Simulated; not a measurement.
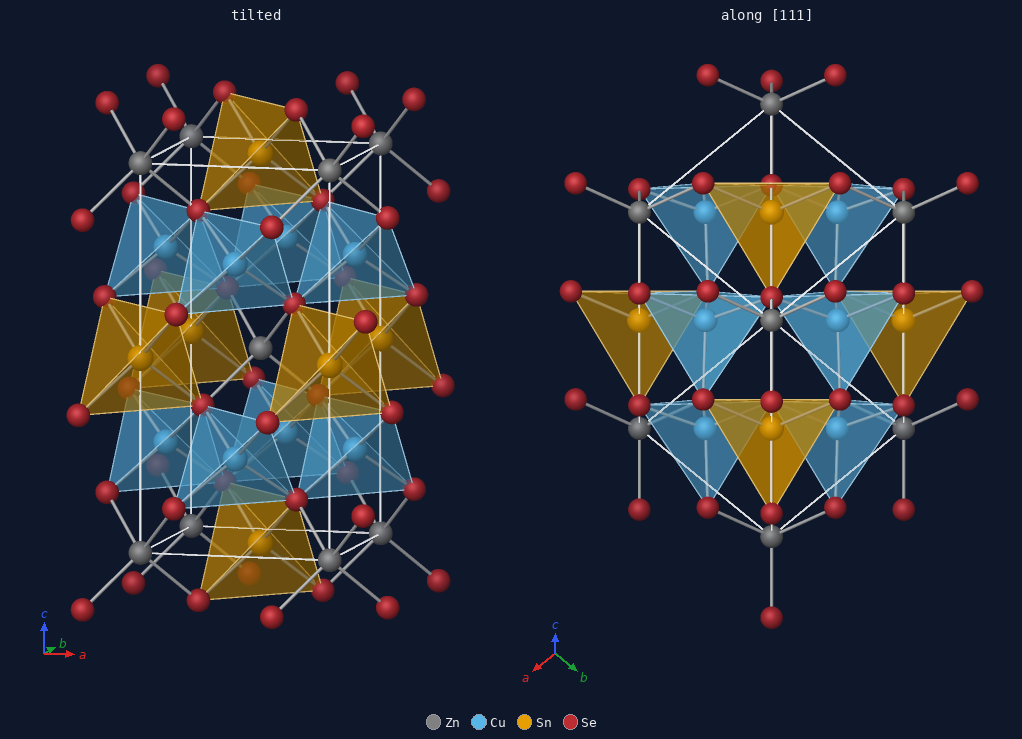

Crystal structure, polyhedral style, seen slightly off an axis and along [111]. The wireframe shows the conventional unit cell. Some neighbours outside the box are added. Cell: a = 5.687 Å, b = 5.687 Å, c = 11.424 Å, α = 90.00°, β = 90.00°, γ = 90.00°.

State composition, symmetry and coordination.

It has the composition ZnCu2SnSe4. It belongs to space group I-42m (No. 121) and has a body-centred tetragonal lattice. Counting shared atoms by their share gives 2 Zn, 4 Cu, 2 Sn, 8 Se, or 16 atoms. The polyhedra are CuSe4 tetrahedra and SnSe4 tetrahedra; they share corners. Zn is surrounded by four Se in a distorted tetrahedral arrangement at about 2.5 Å. Around each Cu lie four Se in a tetrahedral arrangement at about 2.4 Å. The Sn atoms are each bonded to four Se in a tetrahedral arrangement at about 2.6 Å. The neighbours of Se are two Cu, one Zn and one Sn in a distorted tetrahedral arrangement (about 2.4 Å to Cu, 2.5 Å to Zn, 2.6 Å to Sn). The bonds build a three-dimensional framework.

Its origin is a structure based on an entry of the Crystallography Open Database. The picture shows the end point of a geometry optimisation with the program, DFT r2SCAN, scalar-relativistic, plane waves, PAW.

The r2SCAN cell relaxation behind this (8 atoms in its input) needed 2.9 min of wall time on 2 threads of Intel Xeon Platinum 8488C (Sapphire Rapids), with a peak memory of 1.6 GiB. The command was `dft run input.yaml --threads 2 --pin off --max-ram 5120MiB --backend cpu --events-out ev --progress --plain --runs-dir out`. The host was shared, and the program was a development build.
